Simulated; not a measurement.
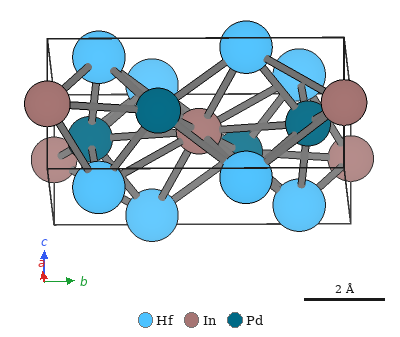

This is the input geometry for a relaxation of solid Hf₂InPd₂ (built on the database type). The picture is a ball-and-stick view of the cell of the calculation, seen from a free direction.

Case: structure listed in a database for this formula (P4/mbm, No. 127).

All numbers below come from DFT PBE, scalar-relativistic, plane waves, PAW.

Input
```yaml
crystal:
  lattice:
    - [7.50176752, 0.0, 0.0]
    - [0.0, 7.50176752, 0.0]
    - [0.0, 0.0, 3.35095268]
  atoms:
    - { symbol: Hf, position: [0.16607231, 0.33392769, 0.0] }
    - { symbol: Hf, position: [0.83392769, 0.66607231, 0.0] }
    - { symbol: Hf, position: [0.66607231, 0.16607231, 0.0] }
    - { symbol: Hf, position: [0.33392769, 0.83392769, 0.0] }
    - { symbol: In, position: [0.0, 0.0, 0.5] }
    - { symbol: In, position: [0.5, 0.5, 0.5] }
    - { symbol: Pd, position: [0.37030993, 0.12969007, 0.5] }
    - { symbol: Pd, position: [0.62969007, 0.87030993, 0.5] }
    - { symbol: Pd, position: [0.87030993, 0.37030993, 0.5] }
    - { symbol: Pd, position: [0.12969007, 0.62969007, 0.5] }
basis:
  ecutwfc: 420
kpoints:
  mp_grid: { grid: [6, 6, 12] }
hamiltonian:
  xc: pbe
scf:
  occupations: { method: gaussian, width: 0.1 }
output:
  forces: true
  stress: true
  eigenvalues: true
relax:
  adjacent_minimum: "off"
  f_tol: 0.01
  max_steps: 80
  cell: { stress_tol: 0.05 }
```

Command:
```bash
dft run input.yaml --threads 1 --pin off --max-ram 2560MiB --backend cpu --events-out ev --progress --plain --runs-dir out
```

Predict the outcome.

No atom moves by more than 0.005 Å relative to the cell. Cell: a = b 7.502 → 7.551 Å (+0.7 %), c 3.351 → 3.396 Å (+1.3 %). Volume +2.7 %. Some distances before and after: In5–In5 3.351 → 3.396 Å, Hf1–Hf1 3.351 → 3.396 Å, Hf1–Pd10 2.794 → 2.821 Å, Hf1–In5 3.261 → 3.288 Å. The space group stays P4/mbm (No. 127). Over 3 accepted moves (5 points after the start) the energy falls by 61.2 meV per cell of the calculation. The largest force component goes from 0.06 to 0.0037 eV/Å. The pressure goes from 3.85 to 0.00 GPa. The line search rejected the trial step at point 1 of the run. At 1 point the geometry stayed and the basis and grid were re-selected for the new cell (energy shift of 1.8 meV per cell of the calculation at most each time).

The end point in the same view:

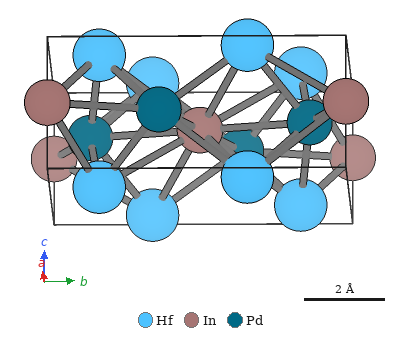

The PBE cell relaxation behind this (10 atoms in its input) needed 15 min (wall time) on one thread of Arm Neoverse V1, with a peak memory of 1.3 GiB. The host was shared, so the time is rough. The program was a development build.
